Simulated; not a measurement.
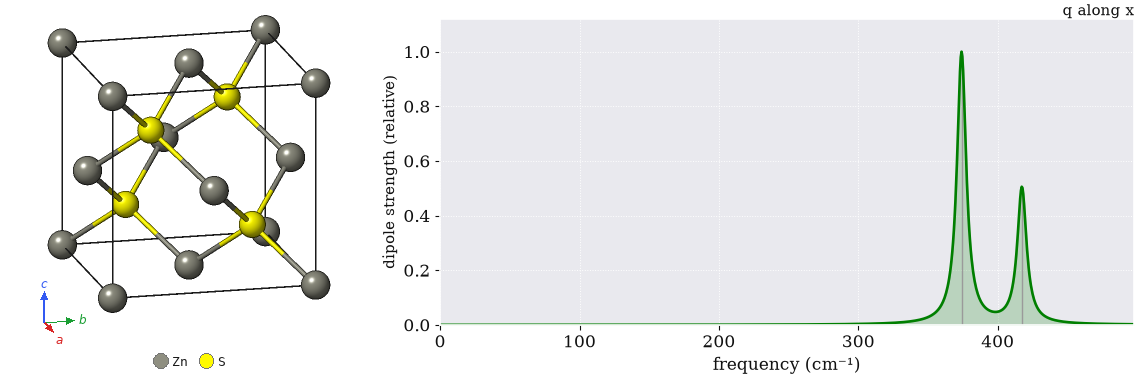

Computed with an electronic-structure code: optical phonons of an insulator on the approach to the zone centre along x, y and z with the field of polar modes, imaginary frequencies are negative; plane waves with PAW datasets. Level: PBE, no spin polarisation.

- wave cutoff: 420 eV
- k mesh: 10×10×10
- occupations: fixed
- pressure: 25 GPa

Structure:
```yaml
crystal:
  lattice:
    - [0.00000, 2.52882, 2.52882]
    - [2.52882, 0.00000, 2.52882]
    - [2.52882, 2.52882, 0.00000]
  atoms:
    - { symbol: Zn, position: [0.00000, 0.00000, 0.00000] }
    - { symbol: S, position: [0.75000, 0.75000, 0.75000] }
```

Polar optical modes, transverse and longitudinal, approaching the zone centre along x for ZnS, space group F-43m (No. 216). Lines are broadened by Lorentzians of 8 cm⁻¹ full width; the spectrum is scaled to its strongest line. The conventional cell is drawn beside the plot.

The transverse (TO, twofold) lines lie at 374.1 and the longitudinal (LO) ones at 417.4 cm⁻¹, the same along x, y and z by the cubic symmetry.

Timing: the PBE phonon run behind this took 73 s on one thread of Arm Neoverse V1, with a peak memory of 0.57 GiB. Launch command: `dft run input.yaml --threads 1 --pin off --max-ram 3072MiB --backend cpu --events-out ev --progress --plain --runs-dir out`. The host was shared, and the program was a development build.
